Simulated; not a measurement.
**SiO$_{2}$: density, localisation and related maps**

```
Si O
1.0
     7.95696    0.00000    0.00000
    -3.97848    6.89093    0.00000
     0.00000    0.00000    7.84852
Si O
9 18
Direct
  0.54817 0.66568 0.16663
  0.21484 0.99902 0.49997
  0.88150 0.33235 0.83330
  0.33432 0.88249 0.16663
  0.00098 0.21582 0.49997
  0.66765 0.54915 0.83330
  0.11751 0.45183 0.16663
  0.78418 0.78516 0.49997
  0.45085 0.11850 0.83330
  0.14333 0.66752 0.16504
  0.81000 0.00085 0.49838
  0.47667 0.33418 0.83171
  0.33248 0.47582 0.16504
  0.99915 0.80915 0.49838
  0.66582 0.14248 0.83171
  0.52418 0.85667 0.16504
  0.19085 0.19000 0.49838
  0.85752 0.52333 0.83171
  0.99692 0.33242 0.00168
  0.66358 0.66575 0.33501
  0.33025 0.99909 0.66835
  0.66758 0.66450 0.00168
  0.33425 0.99783 0.33501
  0.00091 0.33116 0.66835
  0.33550 0.00308 0.00168
  0.00217 0.33642 0.33501
  0.66884 0.66975 0.66835
```

Space group R3; a cell that goes back to a database of computed crystals (as listed there, or changed since), not necessarily the ambient phase.

All numbers below come from an electronic-structure code, DFT r2SCAN, scalar-relativistic, plane waves, PAW.

Core electrons are frozen (PAW), and the valence fields are smoothed inside the atomic spheres.

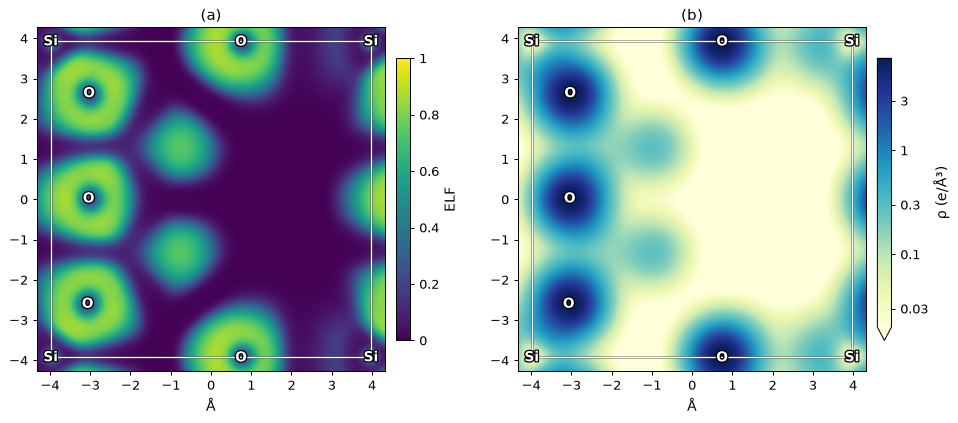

Figure 1. (a) ELF; (b) valence electron density on the (100) plane of the conventional cell.

Read the bonding off the picture.

Atoms in the plane: Si and O.
Atoms just off the plane (Si, 0.8 Å away) can leave unmarked features too.
Si–O (1.61 Å): ρ is about 1.3 e/Å³ halfway; the ELF peaks at about 0.85 between the atoms (a polar covalent bond).
The density dies away to nearly zero in the voids.
The ELF also peaks beside O, away from the bonds: lone-pair regions.

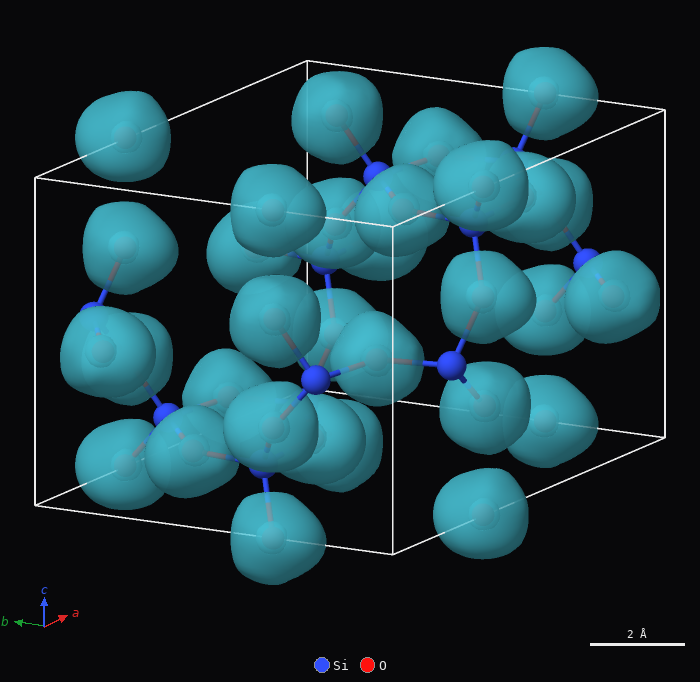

Figure 2. Isosurface of the ELF at 0.65 (cyan), seen at an oblique angle. Core shells and regions of very low density are left out. Sticks mark near contacts.

Where are the electrons localised?

The surface consists of 18 regions on O in which the atom's valence shell and bonds are merged, counted in one cell of 27 atoms. Regions shared between cells count once.

Does the calculation make it a metal, or give it a gap?

It is gapped, with a Kohn–Sham gap of 6.4 eV at the computed k-points, an upper bound to the gap of this method.

Run time: the r2SCAN single point behind this (9 atoms in its input) took 10 s of wall time on 2 threads of AMD EPYC 9R45 (Zen 5), with a peak memory of 0.7 GiB. Command: `dft run input.yaml --threads 2 --pin off --max-ram 5120MiB --backend cpu --events-out ev --progress --plain --runs-dir out`. The host was shared, and the program was a development build.
